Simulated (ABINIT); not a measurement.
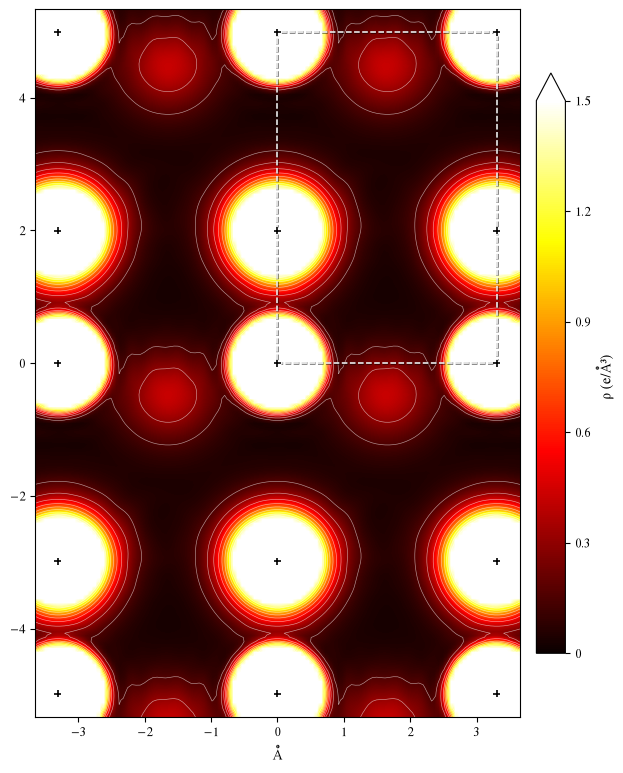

The valence pseudo-density on a plane through atoms (crosses mark nuclei in the plane).

Computed with Kohn-Sham DFT of a periodic cell, TB-mBJ, JTH PAW LDA v2.0 (ABINIT).

Candidates:
A. PbS, a = 4.23 Å, b = 4.23 Å, c = 10.36 Å, α = 90.00°, β = 90.00°, γ = 120.00°. Space group R3m; a cell that goes back to a database of computed crystals (as listed there, or changed since), not necessarily the ambient phase.
B. MgO, a = 3.31 Å, b = 3.31 Å, c = 4.98 Å, α = 90.00°, β = 90.00°, γ = 120.00°. Space group P6₃mc; a cell that goes back to a database of computed crystals (as listed there, or changed since), not necessarily the ambient phase.

### Which candidate gave the map?

Candidate B: MgO on the (010) plane of the conventional cell, which holds Mg and O. Mg–O (1.99 Å): ρ at the midpoint is about 0.41 e/Å³.

Time and hardware: of two timed runs behind this (TB-mBJ band structure; inputs of 2 to 4 atoms), the shorter needed 9.3 min of wall time and the longer 9.9 min, on one thread of Arm Neoverse V1. Launch command: `abinit run.abi > log 2>&1`. The hosts were shared, so the times are rough.
